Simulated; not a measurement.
## Band-structure calculation of CaZrF6 (part 2 of 2)

The same run, continued: CaZrF6 (Fm-3m, 8 atoms in the cell); DFT, HSE06, plane waves, PAW, no spin polarisation; cutoff 420 eV, 4×4×4 k-mesh, fixed occupations. The structure derives from a Materials Project entry. The geometry comes from this level: r2SCAN.

### Output, continued
```
--- Stress (GPa, compression-positive) ---
       -0.101678      -0.000000      -0.000000
       -0.000000      -0.101678      -0.000000
        0.000000      -0.000000      -0.101678
  P = ⅓ Tr σ = -0.1017 GPa (-1.017 kbar)
--- Band table (eV; the first three rows and the last of 8) ---
  k-point 0: bands = ["-51.0115", "-40.2036", "-28.3612", "-28.3612", "-28.3612", "-24.0150", "-23.9713", "-23.9713", "-23.1226", "-23.1226", "-23.1226", "-19.5265", "-19.5265", "-19.5265", "-5.6033", "-5.6033", "-5.2506", "-4.7222", "-4.7222", "-4.7222", "-3.8675", "-3.8675", "-3.8675", "-3.2602", "-3.2602", "-3.2602", "-3.2369", "-3.2369", "-3.2369", "-2.7469", "-2.7469", "-2.7469", "6.5103", "6.5103", "6.5103", "6.8524", "9.6707", "9.6707"]
  k-point 1: bands = ["-51.0115", "-40.2036", "-28.3601", "-28.3587", "-28.3587", "-24.0750", "-24.0543", "-24.0543", "-23.0364", "-23.0124", "-23.0124", "-19.5639", "-19.5639", "-19.5625", "-5.4585", "-5.4585", "-5.0514", "-4.6308", "-4.5985", "-4.5985", "-3.9913", "-3.9139", "-3.9139", "-3.4911", "-3.4413", "-3.4413", "-3.2704", "-3.2704", "-3.2042", "-2.8349", "-2.8349", "-2.8078", "6.6002", "6.6230", "6.6230", "7.4059", "9.6803", "9.9724"]
  k-point 2: bands = ["-51.0115", "-40.2036", "-28.3590", "-28.3561", "-28.3561", "-24.1269", "-24.1233", "-24.1233", "-22.9575", "-22.9153", "-22.9153", "-19.6022", "-19.6022", "-19.5993", "-5.2818", "-5.2818", "-4.7665", "-4.4464", "-4.4212", "-4.4212", "-4.2172", "-4.0201", "-4.0201", "-3.8190", "-3.6848", "-3.6848", "-3.2284", "-3.2284", "-3.1212", "-2.9609", "-2.9609", "-2.8957", "6.6923", "6.7407", "6.7407", "8.7554", "8.7988", "9.9017"]
  k-point 7: bands = ["-51.0115", "-40.2036", "-28.3629", "-28.3629", "-28.3571", "-24.1244", "-23.9942", "-23.9688", "-23.1241", "-23.1241", "-22.9290", "-19.6012", "-19.5268", "-19.5268", "-5.7308", "-5.4441", "-4.9072", "-4.5229", "-4.5229", "-4.2229", "-4.0687", "-3.6974", "-3.6974", "-3.5201", "-3.5201", "-3.4551", "-3.3824", "-3.3535", "-3.3535", "-3.2267", "-2.9121", "-2.9121", "6.7002", "6.7002", "6.7907", "9.3577", "9.3577", "9.4566"]
```

### File bands.tsv
```
# k_distance	band_0	band_1	band_2	band_3	band_4	band_5	band_6	band_7	band_8	band_9	band_10	band_11	band_12	band_13	band_14	band_15	band_16	band_17	band_18	band_19	band_20	band_21	band_22	band_23	band_24	band_25	band_26	band_27	band_28	band_29	band_30	band_31	band_32	band_33	band_34	band_35	band_36	band_37
# fermi_ev = -2.746904
# lock_threshold_ev = 1e-6
# [0, 0, 0] at k_distance = 0.000000
# [0.5, 0, 0.5] at k_distance = 0.736391
# [0.625, 0.25, 0.625] at k_distance = 0.996745
# [0.375, 0.375, 0.75] at k_distance = 1.447690
# [0.5, 0.5, 0.5] at k_distance = 1.898636
# [0.5, 0.25, 0.75] at k_distance = 2.419343
# [-0.020833, -0.020833, 0] at k_distance = 3.243225
# levels_relative_to = fermi_ev
# free_energy_ev = -10867.418117
# largest_residual_norms_ev = 1.372e-4 1.712e-4 3.224e-4 3.224e-4 3.316e-4 3.967e-4 5.004e-4 4.217e-4 5.250e-4 5.251e-4 5.253e-4 3.209e-4 3.213e-4 3.000e-4 2.237e-3 2.251e-3 3.431e-3 1.667e-3 2.342e-3 2.337e-3 1.059e-3 1.148e-3 1.375e-3 2.282e-3 2.283e-3 2.283e-3 1.946e-3 1.291e-3 2.194e-3 2.066e-3 1.917e-3 2.442e-3 6.960e-4 1.187e-3 1.192e-3 1.309e-3 1.461e-3 9.590e-4
0.000000	-48.264569	-37.456658	-25.614313	-25.614313	-25.614313	-21.268140	-21.224392	-21.224392	-20.375725	-20.375725	-20.375725	-16.779547	-16.779547	-16.779547	-2.856367	-2.856367	-2.503705	-1.975316	-1.975316	-1.975316	-1.120625	-1.120625	-1.120625	-0.513344	-0.513344	-0.513344	-0.489958	-0.489958	-0.489958	0.000000	0.000000	0.000000	9.257245	9.257245	9.257245	9.599269	12.417570	12.417570
0.736391	-48.264568	-37.456644	-25.616601	-25.615427	-25.615427	-21.261138	-21.221856	-21.221741	-20.377674	-20.376660	-20.376660	-16.780030	-16.779766	-16.779766	-3.023145	-2.860469	-2.348280	-2.004013	-1.476046	-1.476046	-0.978764	-0.978764	-0.942510	-0.823522	-0.751834	-0.751834	-0.591582	-0.487222	-0.487222	-0.479668	-0.479668	-0.003065	9.289190	9.537516	9.537516	11.887013	11.891351	12.236051
0.996745	-48.264567	-37.456658	-25.616255	-25.613412	-25.612465	-21.320564	-21.306012	-21.232587	-20.377386	-20.281713	-20.265909	-16.817112	-16.816199	-16.779960	-2.943284	-2.715155	-2.240978	-1.884068	-1.599371	-1.547507	-1.138695	-1.076445	-0.950000	-0.772263	-0.765043	-0.740140	-0.678884	-0.671728	-0.497400	-0.380831	-0.316088	-0.078419	9.383061	9.510899	9.524771	12.015854	12.026468	12.251738
1.447690	-48.264567	-37.456658	-25.616255	-25.613412	-25.612465	-21.320564	-21.306012	-21.232587	-20.377386	-20.281713	-20.265909	-16.817112	-16.816199	-16.779960	-2.943284	-2.715155	-2.240978	-1.884068	-1.599371	-1.547507	-1.138695	-1.076445	-0.950000	-0.772263	-0.765043	-0.740140	-0.678884	-0.671728	-0.497400	-0.380831	-0.316088	-0.078419	9.383061	9.510899	9.524771	12.015854	12.026468	12.251738
1.898636	-48.264568	-37.456687	-25.612096	-25.609246	-25.609246	-21.379957	-21.376352	-21.376352	-20.210577	-20.168352	-20.168352	-16.855335	-16.855335	-16.852384	-2.534933	-2.534933	-2.019607	-1.699497	-1.674325	-1.674325	-1.470344	-1.273239	-1.273239	-1.072076	-0.937918	-0.937918	-0.481512	-0.481512	-0.374314	-0.214025	-0.214025	-0.148832	9.439214	9.487627	9.487627	11.502269	11.545718	12.648621
2.419343	-48.264567	-37.456658	-25.616019	-25.616019	-25.610192	-21.377545	-21.247308	-21.221849	-20.377180	-20.377180	-20.182082	-16.854329	-16.779905	-16.779905	-2.983873	-2.697239	-2.160284	-1.775978	-1.775978	-1.476033	-1.321793	-0.950546	-0.950546	-0.773206	-0.773206	-0.708241	-0.635488	-0.606565	-0.606565	-0.479804	-0.165155	-0.165155	9.447087	9.447087	9.537625	12.104590	12.104590	12.203518
3.243225	-48.264568	-37.456659	-25.614313	-25.614313	-25.614232	-21.268925	-21.226465	-21.224377	-20.375719	-20.375719	-20.371959	-16.780791	-16.779547	-16.779547	-2.856361	-2.853310	-2.501695	-1.975368	-1.973512	-1.973512	-1.123069	-1.120242	-1.120242	-0.514053	-0.514053	-0.513627	-0.494303	-0.490484	-0.490484	-0.001095	-0.001095	0.000094	9.257388	9.258949	9.258949	9.604608	12.418054	12.423847
```

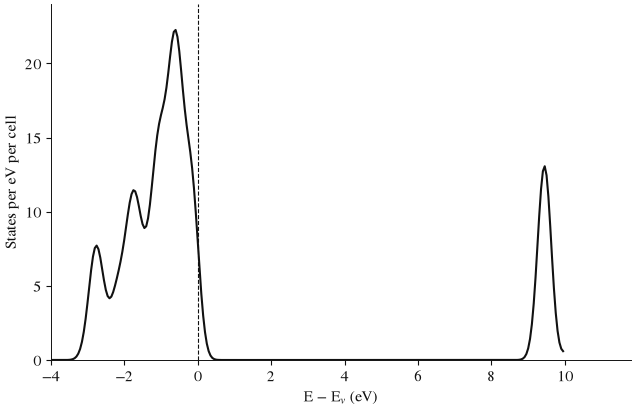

Density of states (the curve is built from the levels of the k mesh with Gaussians 0.4 eV wide, which also blur the band edges), with energies from the valence-band top. There is a gap of 9.26 eV on the k-point mesh. Small ripples come from the finite k-point mesh.

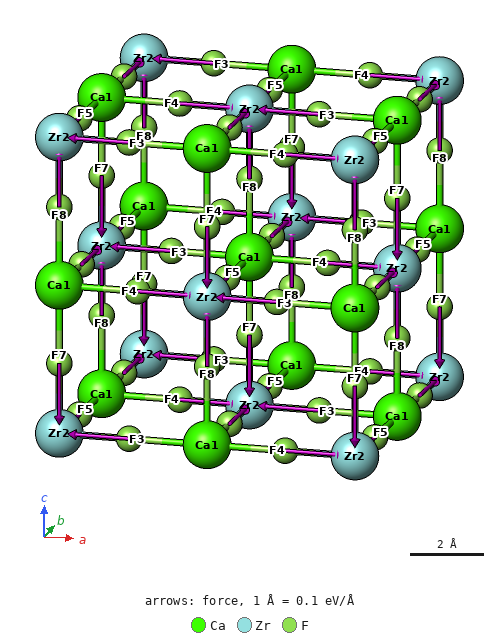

Forces on the atoms as pink arrows (ball-and-stick view of the cell 4 times as large as that of the calculation, set on its symmetry axes, seen slightly off an axis; atoms are numbered from 1 in the order of the input). The largest act on all 6 F atoms (0.18 eV/Å). The geometry is not a stationary point of this energy.

This output came from the following input.

### Input
```yaml
crystal:
  lattice:
    - [0.0, 4.2662008125, 4.2662008125]
    - [4.2662008125, 0.0, 4.2662008125]
    - [4.2662008125, 4.2662008125, 0.0]
  atoms:
    - { symbol: Ca, position: [0.5, 0.5, 0.5] }
    - { symbol: Zr, position: [0.0, 0.0, 0.0] }
    - { symbol: F, position: [0.763888185, 0.236111815, 0.236111815] }
    - { symbol: F, position: [0.236111815, 0.763888185, 0.763888185] }
    - { symbol: F, position: [0.236111815, 0.763888185, 0.236111815] }
    - { symbol: F, position: [0.763888185, 0.236111815, 0.763888185] }
    - { symbol: F, position: [0.236111815, 0.236111815, 0.763888185] }
    - { symbol: F, position: [0.763888185, 0.763888185, 0.236111815] }
kpoints:
  mp_grid: { grid: [4, 4, 4] }
  band_path:
    path:
      - [0.0, 0.0, 0.0]
      - [0.5, 0.0, 0.5]
      - [0.625, 0.25, 0.625]
      - [0.375, 0.375, 0.75]
      - [0.5, 0.5, 0.5]
      - [0.5, 0.25, 0.75]
      - [-0.020833, -0.020833, 0.0]
    npoints: 1
hamiltonian:
  xc: hse06
scf:
  occupations: { method: fixed }
  n_extra_bands: 6
output:
  forces: true
  stress: true
  eigenvalues: true
```

Command:
```bash
dft run input.yaml --threads 4 --pin off --max-ram 7372MiB --backend cpu --events-out ev --progress --plain --runs-dir out
```

### Results in brief

```csv
quantity,value
outcome,converged
space group (tolerance 0.01 Å),Fm-3m (225)
electrons treated,64
free energy,−10867.4181 eV
Fermi energy,−2.747 eV
gap on the k-point mesh,9.26 eV
pressure,−0.10 GPa
largest force (length of the vector),0.180 eV/Å
hardware,"4 threads of Intel Xeon (Granite Rapids), 12 GiB of memory available, shared host"
wall time,41 s (CPU time 2.4 min)
peak memory,2.2 GiB
```

Warnings of the run: the exchange loop's threshold is looser than advised for the stress; the SCF threshold is looser than advised for the printed stress.
